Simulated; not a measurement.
## Run report: Na$_{3}$BrO, band-structure calculation

- system: Na$_{3}$BrO (Cmmm, 5 atoms in the cell)
- method: DFT, r2SCAN, plane waves, PAW, no spin polarisation

The structure derives from a Materials Project entry. The geometry comes from this level: r2SCAN (a point of a series of strains). It belongs to a series of runs on one base structure; here: shear_xy strain -3.6%. Figures and captions count atoms from 1; the log counts them from 0 in places.

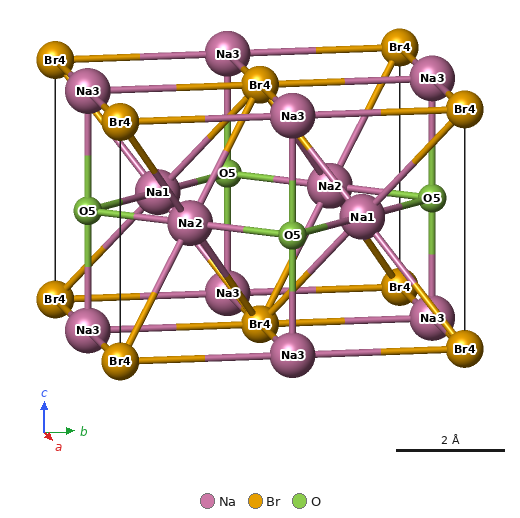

Figure 1. The input geometry (ball-and-stick view of the cell 2 times as large as that of the calculation, set on its symmetry axes, seen slightly off an axis; atoms are numbered from 1 in the order of the input). An atom can appear more than once, as a periodic image.

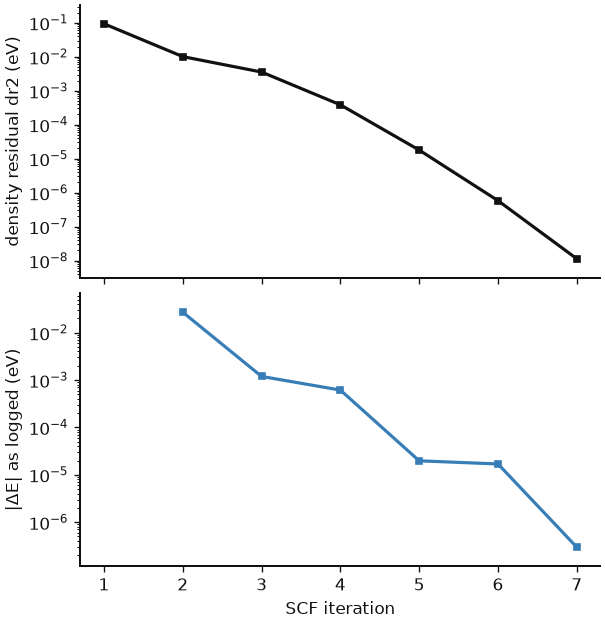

Figure 2. Convergence of the self-consistent field: density residual dr2 and size of the energy change against the SCF iteration. The residual falls at every step.

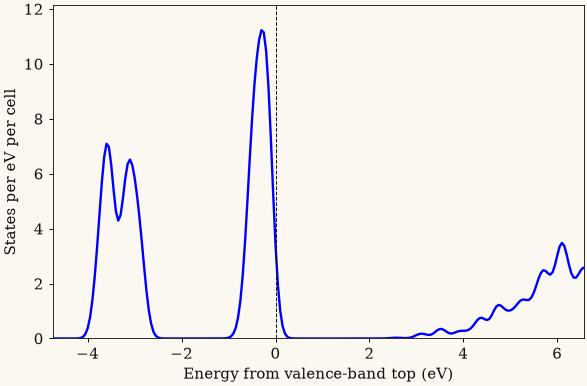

Figure 3. Density of states (the curve is built from the levels of the k mesh with Gaussians 0.3 eV wide, which also blur the band edges), with energies from the valence-band top. There is a gap of 2.57 eV on the k-point mesh. Small ripples come from the finite k-point mesh.

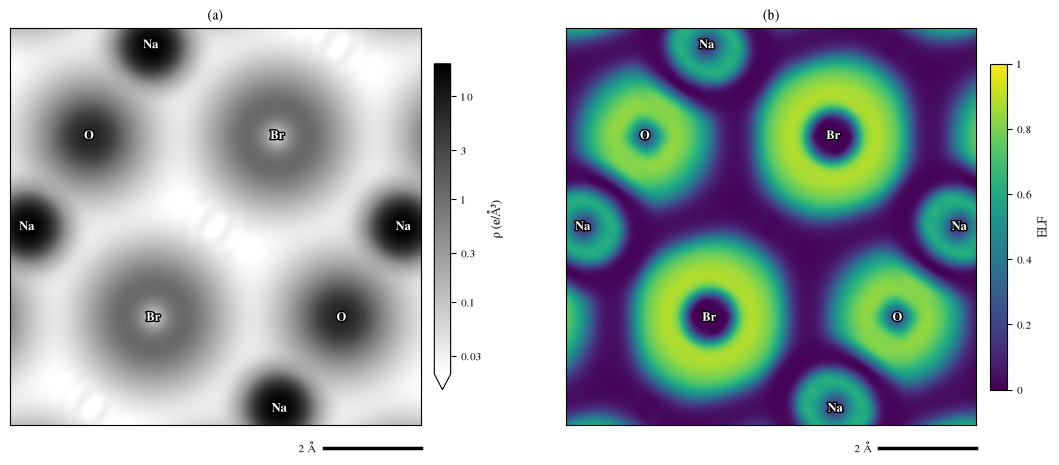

Figure 4. (a) valence electron density; (b) ELF on the (111) plane of the conventional cell. The section cuts through Na, Br and O sites. Na–O (2.27 Å): ρ is about 0.22 e/Å³ halfway; the ELF is about 0.20 at the midpoint (a closed-shell, largely ionic contact). Na–Br (3.21 Å): the density is about 0.09 e/Å³ at the midpoint, with its minimum of 0.04 e/Å³ about 1.2 Å from Na; the ELF is about 0.45 at the midpoint, which marks a closed-shell, largely ionic contact. Away from the nuclei the density in this plane falls to 0.008 e/Å³ at its lowest. The strong features right at Na lie inside the PAW spheres (semicore, d or f shells) and say nothing about bonding. In a PAW calculation such maps are meaningful between the atoms, not at the nuclei.

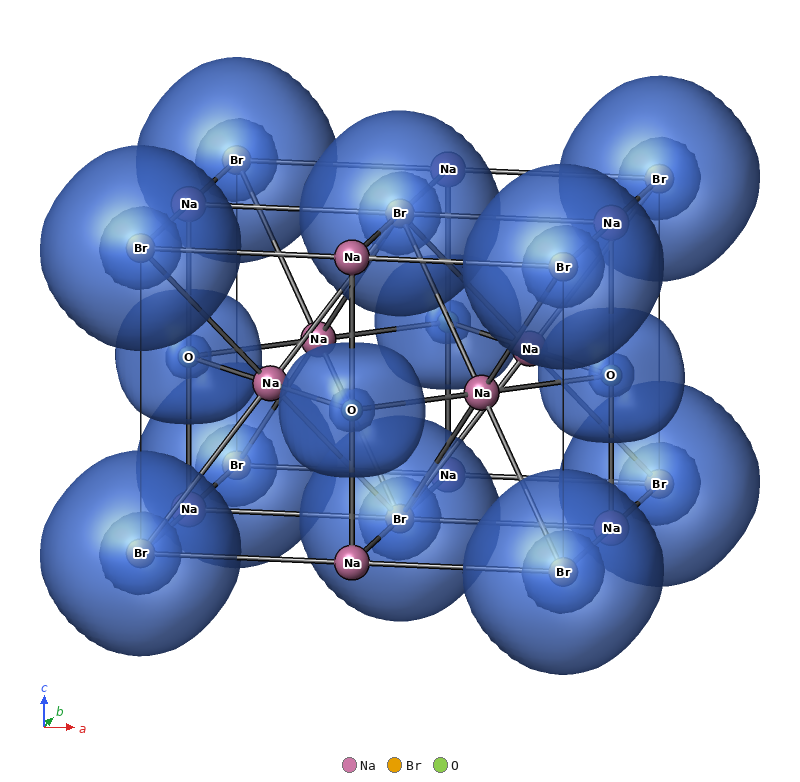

Figure 5. Isosurface of the ELF at 0.65 (blue), seen slightly off an axis. Core shells and regions of very low density are left out. Sticks mark near contacts. The outline is the cell set on symmetry axes. Along the contacts the grid gives the following. Na–O (2.27 Å): the ELF is about 0.20 at the midpoint (two separate closed shells). Na–Br (3.15 Å): the ELF is about 0.45 at the midpoint, which marks ionic bonding with no shared pair.

These pictures come from the run below.

## Input file
```yaml
crystal:
  lattice:
    - [4.5358143383, -0.0809642859, 0.0]
    - [-0.0809642859, 4.5358143383, 0.0]
    - [0.0, 0.0, 4.5358143383]
  atoms:
    - { symbol: Na, position: [0.0, 0.5, 0.5] }
    - { symbol: Na, position: [0.5, 0.0, 0.5] }
    - { symbol: Na, position: [0.5, 0.5, 0.0] }
    - { symbol: Br, position: [0.0, 0.0, 0.0] }
    - { symbol: O, position: [0.5, 0.5, 0.5] }
kpoints:
  mp_grid: { grid: [6, 6, 6] }
  band_path:
    path: [[0.0, 0.0, 0.0], [0.0, 0.5, 0.0], [0.5, 0.5, 0.0], [0.5, 0.5, 0.5]]
    npoints: 1
hamiltonian:
  xc: r2scan
scf:
  occupations: { method: fixed }
  n_extra_bands: 5
output:
  forces: true
  stress: true
  eigenvalues: true
  write_density: true
  write_potential: true
  elf: true
  volumetric_format: npy
```

Command:
```bash
dft run input.yaml --threads 4 --pin off --max-ram 4608MiB --backend cpu --events-out ev --progress --plain --runs-dir out
```

## Log
```
scf.n_extra_bands = 5 over 20 filled bands (N_el = 40.0): the run solves 25 bands
Engine: dft, aarch64-unknown-linux-gnu
Pseudopotentials: kind: paw
Pseudopotential: Na, paw, valence charge 9, recommended cutoff 500 eV (meta_gga), Na.paw
Pseudopotential: Br, paw, valence charge 7, recommended cutoff 500 eV (meta_gga), Br.paw
Pseudopotential: O, paw, valence charge 6, recommended cutoff 500 eV (meta_gga), O.paw
Functional definition: r2SCAN
  parameter k0 = 0.174
  parameter k1 = 0.065
  parameter a1 = 4.9479
  exchange = r2scan_x(k0 = k0, k1 = k1, a1 = a1)
  correlation = r2scan_c
Crystal: 5 atoms, lattice volume = 93.288 Å³
Basis set: ecut = 500 eV, 2381 PW (Γ), exchange–correlation on 144×144×144 points (64 copies of the dense FFT grid, shifted against one another)
Bands: 25, of which v1, the nominal top of the filled ones, is band 20 counted from 1 (19 counted from 0)
Symmetry: 8 space group operations
Space group: Cmmm (ITA 65), of the structure as read, at distance tolerance 4.5e-5 Å
k-points: 52 of 216
Non-local potential: Na, projectors of the file, l = 0: 3, l = 1: 2, l = 2: 1
Non-local potential: Br, projectors of the file, l = 0: 2, l = 1: 2, l = 2: 2
Non-local potential: O, projectors of the file, l = 0: 2, l = 1: 2, l = 2: 1
PAW form: soft (Blöchl's): semilocal exchange-correlation on the pseudo side does not see the compensation charge
PAW frozen core: Na, regenerated for the run's functional (the file was generated under x = pbe(κ = 0.804, μ = 0.2195149727645171), c = pbe(β = 0.06672455060314922))
PAW frozen core: Br, regenerated for the run's functional (the file was generated under x = pbe(κ = 0.804, μ = 0.2195149727645171), c = pbe(β = 0.06672455060314922))
PAW frozen core: O, regenerated for the run's functional (the file was generated under x = pbe(κ = 0.804, μ = 0.2195149727645171), c = pbe(β = 0.06672455060314922))
PAW one-centre angular grid: Na, 302 points (default); XC on 339 of its mesh's 2595 points in the sphere
PAW one-centre angular grid: Br, 302 points (default); XC on 160 Gauss nodes
PAW one-centre angular grid: O, 302 points (default); XC on 160 Gauss nodes
Initial density: superposition of atomic densities (neutral atoms: chi_scale 0, normalization atom), corrected by the library's trained network
Initial wavefunctions: pseudopotential atomic-orbital guess
Functional: x = r2scan, c = r2scan; τ floored in thin density (d = 2e-4 eV/Å³)
SCF iter   1: F=—  HF=-7832.444474 eV  |F-HF|=—  |Δ(HF+E_count)|=         —  Δρ=9.65e-3  dr2=9.36e-2  dr2_τ=5.52e-2  ethr=1.77e-3  ⟨swp⟩=5.7  Hψ=5193  notcnv=0  defer=142
preconditioner: auto → Resta (q_TF=auto, 2.369 Å⁻¹)  ε∞=3.3  [insulator: Δε(μ)=2.881 eV  Ē_g=8.748 eV  n_scr=18 (ndim 8)  ℏωp=13.3 eV  f_vac=0.012  ε∞_Penn≈3.3]
SCF iter   2: F=—  HF=-7832.471495 eV  |F-HF|=—  |Δ(HF+E_count)|=   2.70e-2  Δρ=4.52e-3  dr2=1.01e-2  dr2_τ=3.49e-3  ethr=2.34e-4  ⟨swp⟩=3.1  Hψ=2888  notcnv=0  defer=134
SCF iter   3: F=—  HF=-7832.470301 eV  |F-HF|=—  |Δ(HF+E_count)|=   1.19e-3  Δρ=1.57e-3  dr2=3.55e-3  dr2_τ=2.25e-4  ethr=2.52e-5  ⟨swp⟩=2.0  Hψ=1769  notcnv=0  defer=155
SCF iter   4: F=—  HF=-7832.469688 eV  |F-HF|=—  |Δ(HF+E_count)|=   6.13e-4  Δρ=7.36e-4  dr2=3.85e-4  dr2_τ=4.42e-5  ethr=8.86e-6  ⟨swp⟩=2.0  Hψ=1501  notcnv=0  defer=156
SCF iter   5: F=—  HF=-7832.469707 eV  |F-HF|=—  |Δ(HF+E_count)|=   1.97e-5  Δρ=1.47e-4  dr2=1.79e-5  dr2_τ=1.13e-6  ethr=9.61e-7  ⟨swp⟩=2.0  Hψ=1753  notcnv=0  defer=156
SCF iter   6: F=—  HF=-7832.469724 eV  |F-HF|=—  |Δ(HF+E_count)|=   1.69e-5  Δρ=2.15e-5  dr2=5.81e-7  dr2_τ=3.06e-8  ethr=4.49e-8  ⟨swp⟩=2.0  Hψ=1663  notcnv=0  defer=62
SCF iter   7: F=-7832.469724 eV  HF=-7832.469724 eV  |F-HF|=1.40e-8  |Δ(HF+E_count)|=   2.96e-7  Δρ=3.77e-6  dr2=1.13e-8  dr2_τ=1.16e-9  ethr=2.50e-10  ⟨swp⟩=15.1  Hψ=10062  notcnv=0
SCF 1 converged in 7 iterations: F = -7832.469724 eV  dr2 = 1.13e-8
  greatest PAW one-centre occupation: 1.000 electrons in one spin orbital (limit 2), on the Na atom at site 2 (counted from 0), in its partial waves of l = 0
NSCF: frozen V_eff on 4 k-points
SCF converged after 7 iterations
Free energy (F): -7832.469724 eV
Harris-Foulkes:  -7832.469724 eV  (|F-HF|=1.40e-8)
Internal energy: -7832.469724 eV  (E = F + TS)
E sigma→0 (E₀):  -7832.469724 eV
Fermi energy:    3.475496 eV
--- Per-component energies (eV) ---
  E_band       = -674.452249
  E_kinetic    = 674.988671
  E_local      = -4493.079392  (includes V_loc(G=0)·N_el)
  E_nonlocal   = 465.586949
  E_hartree    = 1622.652993
  E_xc         = -437.117681
  E_vxc        = -390.012210  (∫ρ·V_xc dr)
  E_paw        = -3232.652737  (= ΣΔE_a)
  E_vpaw       = -205.041325  (= ΣTr[D̂ρ^β])
  E_aug_tail   = 0.001020  (compensation charges beyond the density's cutoff)
  E_vtau       = 27.797987  (kinetic-family band-sum trace: ∫τ·v_τ [+ j·A + Jᵃ·Aᵃ] dr)
  E_ewald      = -2432.580612
  E_core_change = -0.268936  (= ΣΔE_core)
  E_smearing   = -0.000000  (= −TS)
  E_closure    = 0.000000  (closes the sum)
  Σ components = -7832.469724   (vs F -7832.469724, Δ=0.00e0)
--- Forces (eV/Å), atoms counted from 1 ---
  atom   1  Na     0.00000000     0.00000000     0.00000000
  atom   2  Na     0.00000000    -0.00000000     0.00000000
  atom   3  Na     0.00000000     0.00000000     0.00000000
  atom   4  Br    -0.00000000     0.00000000     0.00000000
  atom   5  O      0.00000000     0.00000000     0.00000000
  max |Σ_I F_I| component: 2.37e-29 eV/Å
--- Stress (GPa, compression-positive) ---
        0.022071       0.835750       0.000000
        0.835750       0.022071       0.000000
        0.000000       0.000000       0.015328
  P = ⅓ Tr σ = 0.0198 GPa (0.198 kbar)
--- Band table (eV; the first three rows and the last of 52) ---
  k-point 0: bands = ["-49.1385", "-49.1259", "-49.1196", "-19.6668", "-19.6604", "-19.6492", "-19.6309", "-19.6292", "-19.6190", "-19.3988", "-19.3895", "-19.3868", "-12.1222", "-11.7732", "0.4637", "0.4805", "0.4954", "3.4035", "3.4407", "3.4755", "6.0480", "8.8412", "8.8435", "13.0968", "13.0975"]
  k-point 1: bands = ["-49.1379", "-49.1259", "-49.1202", "-19.6644", "-19.6594", "-19.6465", "-19.6318", "-19.6298", "-19.6201", "-19.4002", "-19.3966", "-19.3908", "-12.0803", "-11.7766", "0.2593", "0.4921", "0.5198", "3.2115", "3.3718", "3.4306", "6.5812", "8.9722", "9.2656", "12.5782", "12.6948"]
  k-point 2: bands = ["-49.1364", "-49.1259", "-49.1216", "-19.6590", "-19.6570", "-19.6402", "-19.6339", "-19.6308", "-19.6234", "-19.4164", "-19.4030", "-19.3934", "-11.9794", "-11.8000", "-0.1297", "0.5515", "0.5706", "2.8657", "3.3058", "3.3375", "7.6124", "9.2688", "9.9999", "11.9646", "12.1833"]
  k-point 51: bands = ["-49.1317", "-49.1296", "-49.1223", "-19.6886", "-19.6862", "-19.6788", "-19.5961", "-19.5947", "-19.5936", "-19.5897", "-19.3490", "-19.3440", "-11.7746", "-11.6977", "-0.0410", "-0.0156", "0.0064", "2.7510", "2.7833", "2.8134", "9.8935", "10.0637", "10.2333", "11.8892", "12.0703"]
```

## File rho_z.tsv
```
# z_ang	rho[e/angstrom^3]
# format = dft-planar-average/11
# lattice	4.535814338	-0.080964286	0.000000000
# lattice	-0.080964286	4.535814338	0.000000000
# lattice	0.000000000	0.000000000	4.535814338
# sites	5
# site	11	-0.040482143	2.267907169	2.267907169
# site	11	2.267907169	-0.040482143	2.267907169
# site	11	2.227425026	2.227425026	0.000000000
# site	35	0.000000000	0.000000000	0.000000000
# site	8	2.227425026	2.227425026	2.267907169
0.000000	7.591989e-1
0.125995	7.106136e-1
0.251990	5.835335e-1
0.377985	4.267172e-1
0.503979	2.929812e-1
0.629974	2.067482e-1
0.755969	1.557679e-1
0.881964	1.210313e-1
1.007959	9.743194e-2
1.133954	8.494490e-2
1.259948	8.358954e-2
1.385943	9.609273e-2
1.511938	1.286392e-1
1.637933	2.032253e-1
1.763928	3.741196e-1
1.889923	6.729102e-1
2.015917	1.037640e0
2.141912	1.336719e0
2.267907	1.451401e0
2.393902	1.336719e0
2.519897	1.037640e0
2.645892	6.729102e-1
2.771887	3.741196e-1
2.897881	2.032253e-1
3.023876	1.286392e-1
3.149871	9.609273e-2
3.275866	8.358954e-2
3.401861	8.494490e-2
3.527856	9.743194e-2
3.653850	1.210313e-1
3.779845	1.557679e-1
3.905840	2.067482e-1
4.031835	2.929812e-1
4.157830	4.267172e-1
4.283825	5.835335e-1
4.409819	7.106136e-1
```

## File v_z.tsv
```
# z_ang	v_es[eV]	v_tot[eV]
# format = dft-planar-average/11
# xc	r2scan
# density_cutoff_ev	2000
# datasets	Na=:simpson_from_first_knot:soft:shift=0	Br=:simpson_from_first_knot:soft:shift=0	O=:simpson_from_first_knot:soft:shift=0
# lattice	4.535814338	-0.080964286	0.000000000
# lattice	-0.080964286	4.535814338	0.000000000
# lattice	0.000000000	0.000000000	4.535814338
# sites	5
# site	11	-0.040482143	2.267907169	2.267907169
# site	11	2.267907169	-0.040482143	2.267907169
# site	11	2.227425026	2.227425026	0.000000000
# site	35	0.000000000	0.000000000	0.000000000
# site	8	2.227425026	2.227425026	2.267907169
0.000000	-5.224009e0	-1.620311e1
0.125995	-4.793761e0	-1.562418e1
0.251990	-3.565291e0	-1.395350e1
0.377985	-1.728126e0	-1.144655e1
0.503979	4.214229e-1	-8.543062e0
0.629974	2.513153e0	-5.729379e0
0.755969	4.216224e0	-3.429360e0
0.881964	5.350085e0	-2.016414e0
1.007959	5.965753e0	-9.452142e-1
1.133954	6.260847e0	-2.377097e-1
1.259948	6.340280e0	-3.096193e-1
1.385943	6.177849e0	-6.043044e-1
1.511938	5.738441e0	-1.467983e0
1.637933	4.655189e0	-3.308482e0
1.763928	2.753433e0	-6.062297e0
1.889923	4.263597e-1	-9.304089e0
2.015917	-1.834773e0	-1.228023e1
2.141912	-3.480267e0	-1.425208e1
2.267907	-4.081742e0	-1.485817e1
2.393902	-3.480267e0	-1.425208e1
2.519897	-1.834773e0	-1.228023e1
2.645892	4.263597e-1	-9.304089e0
2.771887	2.753433e0	-6.062297e0
2.897881	4.655189e0	-3.308482e0
3.023876	5.738441e0	-1.467983e0
3.149871	6.177849e0	-6.043044e-1
3.275866	6.340280e0	-3.096193e-1
3.401861	6.260847e0	-2.377097e-1
3.527856	5.965753e0	-9.452142e-1
3.653850	5.350085e0	-2.016414e0
3.779845	4.216224e0	-3.429360e0
3.905840	2.513153e0	-5.729379e0
4.031835	4.214229e-1	-8.543062e0
4.157830	-1.728126e0	-1.144655e1
4.283825	-3.565291e0	-1.395350e1
4.409819	-4.793761e0	-1.562418e1
```

## Results in brief

```tsv
quantity	value
outcome	converged
space group (tolerance 0.01 Å)	Cmmm (65)
electrons treated	40
free energy	−7832.4697 eV
Fermi energy	3.475 eV
gap on the k-point mesh	2.57 eV
pressure	0.02 GPa
largest force (length of the vector)	under 0.001 eV/Å
hardware	4 threads of Arm Neoverse V1, 24 GiB of memory available, shared host
wall time	6.2 s (CPU time 23 s)
peak memory	0.64 GiB
```
